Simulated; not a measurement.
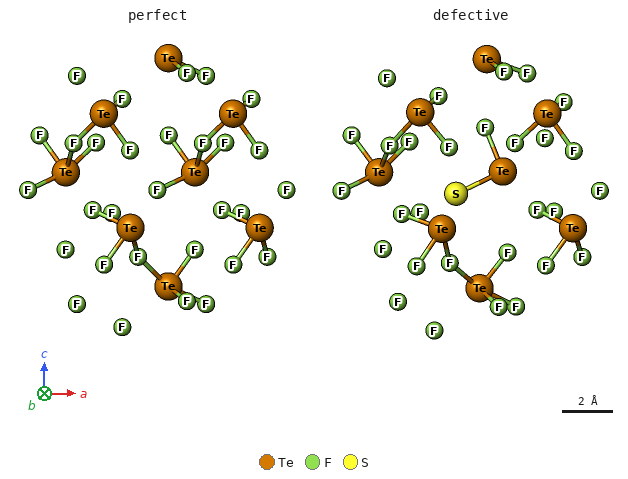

Left: perfect TeF$_{4}$. Right: the same region with one point defect, after relaxing the atoms in a supercell of 40 sites. The picture is a ball-and-stick view of the atoms within 6.0 Å of one point, in a slice 5.0 Å thick across the line of sight, seen along the b axis.

Level of theory: DFT, PBE, plane-wave PAW, default files, scalar-relativistic. Settings: plane-wave cutoff 420 eV; k-point mesh 3 × 3 × 3; occupations fermi dirac; smearing width 0.01 eV; no spin polarisation. A uniform background neutralises the charged cell. The axes drawn are those of the host's conventional cell.

Q: Which defect is it?

A: A fluorine atom is replaced by sulfur.

The charge state of the cell is −1.

Q: What does the relaxation do around it?

A: In the host the F atom has 1 Te at 1.91 Å; the S atom ends with 1 Te at 2.23 Å. Of the host's atoms, a fluorine atom moves furthest from its site, by 0.39 Å. The S atom itself moves 0.63 Å from where it was put. Relaxing the atoms from the host's sites lowers the energy by 3.66 eV.

Limits of the set-up: the periodic images lie only 8.1 Å apart, so the values are limited by the cell's size; the cell is charged, on a uniform background, and energies carry no finite-size correction.

Time and hardware: the run behind this (40 atoms in its input) needed 16 min of wall time on 4 threads of Intel Xeon at 2.7 GHz, with a peak memory of 3.9 GiB. The command was `dft run input.yaml --threads 4 --pin off --max-ram 8192MiB --backend cpu --events-out ev --progress --plain --runs-dir out`. The machine was shared, so the time is rough. The program was a development build.
